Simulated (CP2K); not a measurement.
# Energy of ScBi along an even scaling of the cell

System: ScBi (Fm-3m, 2 atoms in the cell).
Method: Kohn-Sham DFT of a periodic cell, PBE, GTH-PBE with UZH-TZVP basis, no spin polarisation (CP2K 2026.2).

The 6 runs differ only in the geometry, by an even scaling of the cell at fixed fractional positions. The structure derives from a Materials Project entry.

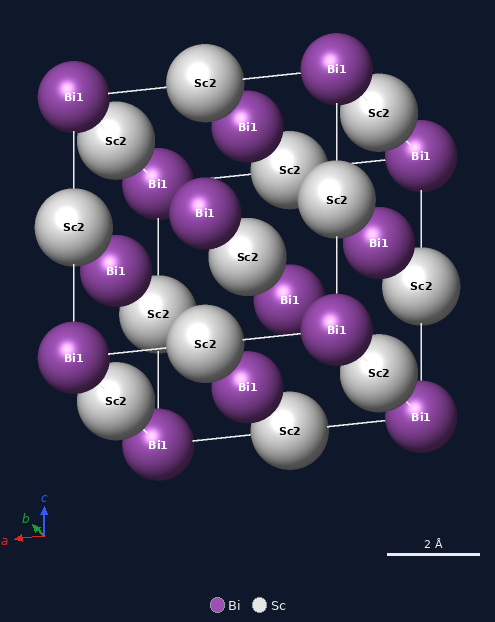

Figure 1. The structure of run 4 (spheres-only view of the cell 4 times as large as that of the calculation, set on its symmetry axes, seen at an oblique angle; atoms are numbered from 1 in the order of the input).

**Input of run 4**
```
&GLOBAL
  PROJECT scbi_eos
  RUN_TYPE ENERGY_FORCE
  PRINT_LEVEL LOW
&END GLOBAL
&FORCE_EVAL
  METHOD QS
  STRESS_TENSOR ANALYTICAL
  &DFT
    BASIS_SET_FILE_NAME BASIS_MOLOPT_UZH
    POTENTIAL_FILE_NAME POTENTIAL_UZH
    WFN_RESTART_FILE_NAME previous-RESTART.kp
    &MGRID
      CUTOFF 450
      REL_CUTOFF 60
      NGRIDS 5
    &END MGRID
    &QS
      METHOD GPW
      EPS_DEFAULT 1.0E-10
    &END QS
    &KPOINTS
      SCHEME MONKHORST-PACK 8 8 8
      GAMMA_CENTERED T
      SYMMETRY T
      SYMMETRY_BACKEND SPGLIB
    &END KPOINTS
    &SCF
      SCF_GUESS RESTART
      EPS_SCF 1.0E-6
      MAX_SCF 100
      ADDED_MOS 13
      CHOLESKY OFF
      EPS_EIGVAL 1.0E-7
      &DIAGONALIZATION ON
        ALGORITHM STANDARD
      &END DIAGONALIZATION
      &MIXING ON
        METHOD BROYDEN_MIXING
        ALPHA 0.4
        BETA 1.5
        NBUFFER 8
      &END MIXING
      &SMEAR ON
        METHOD FERMI_DIRAC
        ELECTRONIC_TEMPERATURE [K] 580.226
      &END SMEAR
    &END SCF
    &XC
      &XC_FUNCTIONAL PBE
      &END XC_FUNCTIONAL
    &END XC
    &PRINT
      &KPOINTS ON
      &END KPOINTS
      &MULLIKEN ON
      &END MULLIKEN
      &MO ON
        ENERGIES T
        OCCUPATION_NUMBERS T
        &EACH
          QS_SCF 0
        &END EACH
        ADD_LAST NUMERIC
      &END MO
    &END PRINT
  &END DFT
  &SUBSYS
    &CELL
      A 4.2879599576 0.0000000000 0.0000000000
      B 2.1439799788 3.7134822537 0.0000000000
      C 2.1439799788 1.2378274179 3.5011046446
      PERIODIC XYZ
    &END CELL
    &COORD
      Bi  0.0000000000 0.0000000000 0.0000000000
      Sc  4.2879599576 2.4756548358 1.7505523223
    &END COORD
    &KIND Bi
      BASIS_SET TZVP-MOLOPT-PBE-GTH-q5
      POTENTIAL GTH-PBE-q5
    &END KIND
    &KIND Sc
      BASIS_SET TZVP-MOLOPT-PBE-GTH-q11
      POTENTIAL GTH-PBE-q11
    &END KIND
    &PRINT
      &ATOMIC_COORDINATES ON
      &END ATOMIC_COORDINATES
      &CELL ON
      &END CELL
    &END PRINT
  &END SUBSYS
  &PRINT
    &FORCES ON
    &END FORCES
    &STRESS_TENSOR ON
    &END STRESS_TENSOR
  &END PRINT
&END FORCE_EVAL
```

Command:
```bash
OMP_NUM_THREADS=1 cp2k.psmp -i scbi_eos.inp -o scbi_eos.out
```

Lattice vectors (Å) and fractional positions of run 4:
```
   4.287960    0.000000    0.000000
   2.143980    3.713482    0.000000
   2.143980    1.237827    3.501105
Bi  0.000000  0.000000  0.000000
Sc  0.500000  0.500000  0.500000
```

Run 5 differs from it as follows:
```diff
-      A 4.2879599576 0.0000000000 0.0000000000
-      B 2.1439799788 3.7134822537 0.0000000000
-      C 2.1439799788 1.2378274179 3.5011046446
+      A 4.3158046337 0.0000000000 0.0000000000
+      B 2.1579023168 3.7375964505 0.0000000000
+      C 2.1579023168 1.2458654835 3.5238397273
-      Sc  4.2879599576 2.4756548358 1.7505523223
+      Sc  4.3158046336 2.4917309670 1.7619198636
```

**Results, with one run withheld**

```csv
run,volume per atom (Å³),"free energy per atom, from the lowest run given (meV)",pressure (GPa)
1,25.688,32.18,5.29
2,26.235,16.88,3.70
3,26.781,6.75,2.26
4,27.875,0.00,−0.20
5,28.421,?,?
6,28.968,8.49,−2.22
```

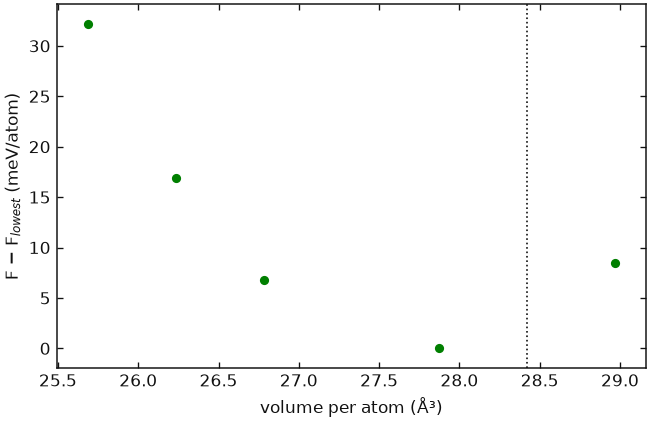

Figure 2. Free energy per atom of the runs given; the dotted line marks run 5.

Fit the runs given and predict run 5.

A cubic polynomial in V^(−2/3) (the Birch–Murnaghan form), fitted to the 5 runs given, misses them by under 0.01 meV per atom. With x = V^(−2/3) − 0.11093 Å⁻², it reads F = 3.3429 + 3592.9 x + 9.4836e+05 x² + 6.3239e+05 x³ (meV per atom). At run 5 it gives 2.52 meV per atom, and the run itself gives 2.53. The slope of the fit gives a pressure −dF/dV of −1.26 GPa there, and the run prints −1.26 GPa. The fit has its minimum at 27.776 Å³ per atom, where V d²F/dV² gives 57.6 GPa: the bulk modulus at this level, since symmetry fixes the shape and the positions.

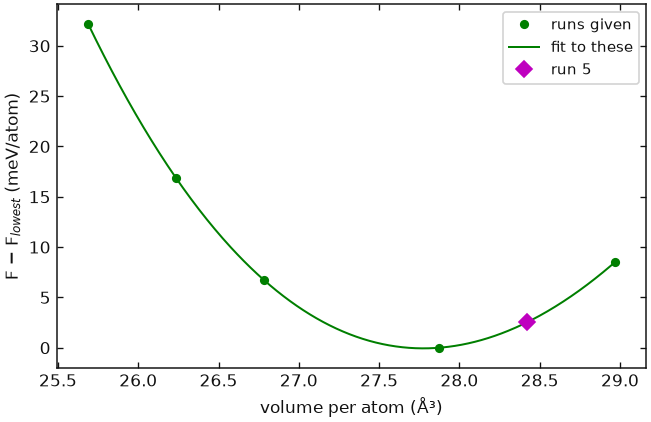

Figure 3. The fit and the withheld run.

**Some lines of the output (run 5)**
```
[...]
 CELL| Volume [angstrom^3]:                                            56.842129
 CELL_REF| Volume [angstrom^3]:                                        56.842129
                        Smear method:                                FERMI_DIRAC
  Step     Update method      Time    Convergence         Total energy    Change
  Fermi energy:                                                 0.22945929929064
  Total energy:                                               -52.17710294913076
  Total energy (extrapolated to T->0):                        -52.17701001244993
 MO| E(Fermi):            0.229459 a.u.          6.243905 eV
```

Notes: Spin–orbit coupling is left out, which matters for Bi.

Cost: 6 timed runs behind this (PBE single point; inputs of 2 atoms) took 68 to 80 s of wall time each (median 71 s), on one thread of Arm Neoverse V1. The hosts were shared, so the times are rough.
